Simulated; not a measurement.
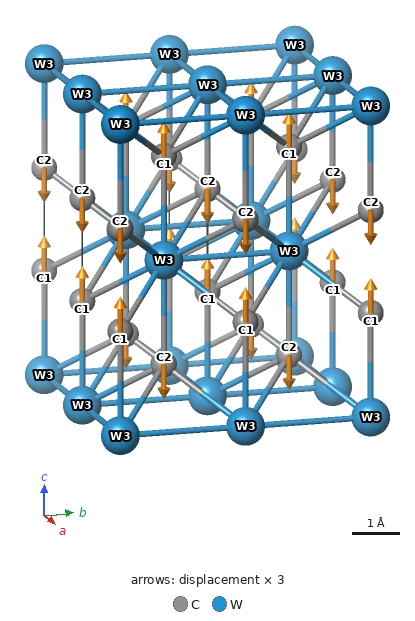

This is a relaxation of solid WC2 (a generated structure, set up in I4/mmm) (coarse preliminary run). The starting structure is drawn; orange arrows show the displacements (the part carried along by the change of the cell is left out), magnified 3 times.

Style: ball-and-stick. Shown: the conventional cell (2 times the calculation's cell), repeated 2 × 2 × 1 with one cell outlined, slightly off an axis. Lengths and directions refer to the drawn axes.

Case: Mo → W, Si → C on all its sites, cell and atoms relaxed.

All numbers below come from DFT PBEsol, scalar-relativistic, plane waves, PAW. Settings: plane-wave cutoff 420 eV; k-point mesh 10 × 10 × 10; occupations gaussian; smearing width 0.1 eV; no spin polarisation; cell and atoms relaxed; force threshold 0.05 eV/Å; at most 60 steps.

Q: Describe the change and its energy.

A: The energy falls by 0.592 eV per cell of the calculation in 12 accepted moves (15 points after the start). Largest force component: 0.73 eV/Å at the start, 0.013 eV/Å at the end. The pressure goes from −21.70 to 0.06 GPa. The line search rejected the trial step at point 6 of the run, counted from 0. The SCF was repeated twice at an unchanged geometry on a basis and grid sized afresh for the cell, which shifted the energy by 7.8 meV per cell of the calculation at most. The largest moves relative to the cell, 0.26 Å, are those of C1 and C2. C2 goes along −c. W stays in place. The volume changes by −3.1 %, with a = b 2.834 → 3.018 Å (+6.5 %), c 6.949 → 5.938 Å (−14.5 %). Some distances before and after: C1–C2 2.292 → 1.439 Å, W3–W3 2.834 → 3.018 Å, C1–W3 2.328 → 2.249 Å, C1–W3 (another image) 2.309 → 2.252 Å. New near contacts form: C1–C2 (2.29 → 1.44 Å). Among the angles between lasting bonds that change: W3–C2–W3 120.5° → 142.7°, W3–C2–W3 119.8° → 108.6°, W3–C2–W3 75.7° → 84.1°. The space group stays I4/mmm (No. 139). Cost: 30 s on 1 thread of Intel(R) Xeon(R) Platinum 8488C (Sapphire Rapids) (shared host), peak memory 0.4 GiB.
